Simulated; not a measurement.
System: MoS₂ (space group R3m).

How it was computed, with an electronic-structure code: plane-wave DFT, no spin polarisation; energies at scaled volumes of the given cell, shape and fractions fixed, counted from the fit's minimum, third-order Birch-Murnaghan fit. All runs: no spin polarisation.

- k mesh: 10×10×10
- occupations: Fermi–Dirac
- smearing width: 0.05 eV
- potentials: built-in PAW

Settings that differ: r2SCAN: density cutoff 2000 eV, wave cutoff 500 eV; PBEsol: density cutoff 1680 eV, wave cutoff 420 eV; LDA: density cutoff 1680 eV, wave cutoff 420 eV; PBE: density cutoff 1680 eV, wave cutoff 420 eV.

Predict the pressure against volume, with one curve for each functional. The cases: r2SCAN; PBEsol; LDA; PBE.

The fitted equilibrium volumes, smallest first, are LDA 17.456, PBEsol 17.767, r2SCAN 18.200, PBE 18.361 Å³/atom. The fitted bulk moduli, smallest first, are PBE 141.2, r2SCAN 150.2, PBEsol 154.7, LDA 162.6 GPa. For r2SCAN, the pressure falls from 16.04 GPa at volume 16.66 Å³/atom to −4.48 GPa at 18.79 Å³/atom, and changes sign near 18.20 Å³/atom. For PBEsol, the pressure falls from 11.41 GPa at volume 16.66 Å³/atom to −7.67 GPa at 18.79 Å³/atom, and changes sign near 17.77 Å³/atom.

r2SCAN:
| volume (Å³/atom) | pressure (GPa) |
| --- | --- |
| 16.66 | 16.04 |
| 17.02 | 11.66 |
| 17.37 | 7.73 |
| 17.73 | 4.18 |
| 18.08 | 0.99 |
| 18.44 | −1.89 |
| 18.79 | −4.48 |

PBEsol:
| volume (Å³/atom) | pressure (GPa) |
| --- | --- |
| 16.66 | 11.41 |
| 17.02 | 7.32 |
| 17.37 | 3.64 |
| 17.73 | 0.34 |
| 18.08 | −2.62 |
| 18.44 | −5.28 |
| 18.79 | −7.67 |

LDA:
| volume (Å³/atom) | pressure (GPa) |
| --- | --- |
| 16.66 | 8.36 |
| 17.02 | 4.36 |
| 17.37 | 0.78 |
| 17.73 | −2.43 |
| 18.08 | −5.30 |
| 18.44 | −7.88 |
| 18.79 | −10.19 |

PBE:
| volume (Å³/atom) | pressure (GPa) |
| --- | --- |
| 16.66 | 16.94 |
| 17.02 | 12.66 |
| 17.37 | 8.82 |
| 17.73 | 5.35 |
| 18.08 | 2.23 |
| 18.44 | −0.58 |
| 18.79 | −3.11 |

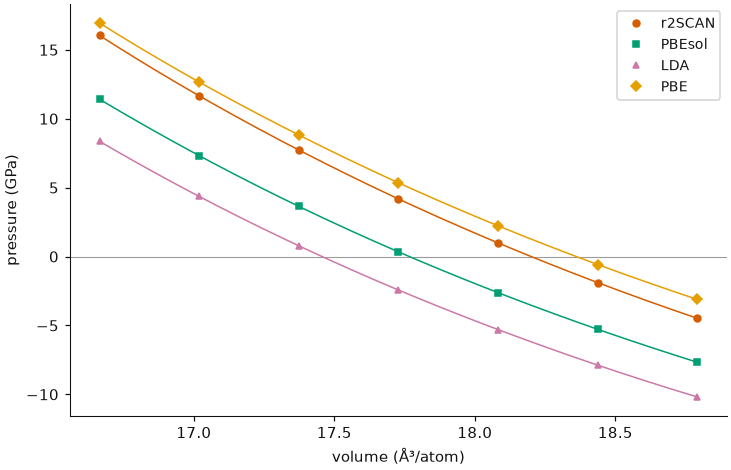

Note: the atomic fractions, and in a volume scan the shape, are frozen while scaling, which makes layered, chain and framework solids too stiff.

Timing: 32 timed runs behind this (inputs of 3 atoms) took 5 s to 2.3 min of wall time each (median 7.7 s), on 1 to 2 threads of various AMD EPYC, Arm Neoverse and Intel Xeon processors. For example: PBE single point (7 runs), 5 to 5.2 s each on 2 threads; LDA single point (7 runs), 5.3 to 8.5 s each on one thread; r2SCAN single point (7 runs), 15 to 25 s each on 2 threads; PBE equation of state, 36 s on 2 threads; PBEsol equation of state, 48 s on 2 threads; r2SCAN equation of state, 2.3 min on 2 threads. The times give a sense of scale, and aren't a controlled comparison. The hosts were shared with other jobs. The program was a development build.
